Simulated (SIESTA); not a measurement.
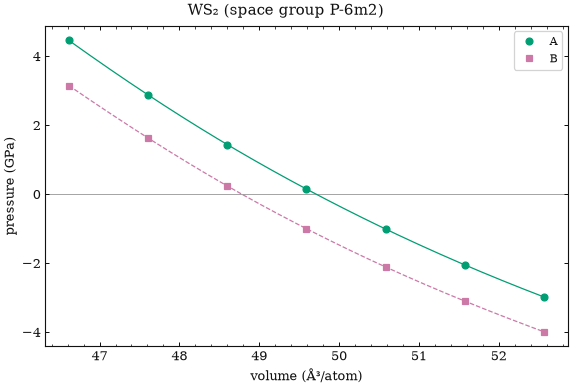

Plotted: pressure against volume, with one curve for each functional, for WS₂ (space group P-6m2). The labels are replaced by letters. In alphabetical order the cases are: LDA; PBEsol.

How it was computed, with SIESTA 5.4.2: DFT in numerical atomic orbitals with pseudopotentials, no spin polarisation; energies at scaled volumes of the given cell, shape and fractions fixed, counted from the fit's minimum, third-order Birch-Murnaghan fit. All runs: no spin polarisation.

```tsv
setting	value
k mesh	10×10×2
occupations	Fermi–Dirac
smearing width	0.05 eV
potentials	PseudoDojo 0.4 standard, converted to PSML, two zetas on semicore shells
```

Which letter stands for which functional?

A: PBEsol; B: LDA.

Keep in mind: mulliken charges mean little with such far-reaching orbitals; short basis over semicore shells; the atomic fractions, and in a volume scan the shape, are frozen while scaling, which makes layered, chain and framework solids too stiff.

Time and hardware: 16 timed runs behind this (inputs of 3 atoms) took 32 s to 4.9 min of wall time each (median 41 s), on one thread of Arm Neoverse V2 or Intel Xeon Platinum 8375C (Ice Lake). The hosts were shared with other jobs, which can slow a run.
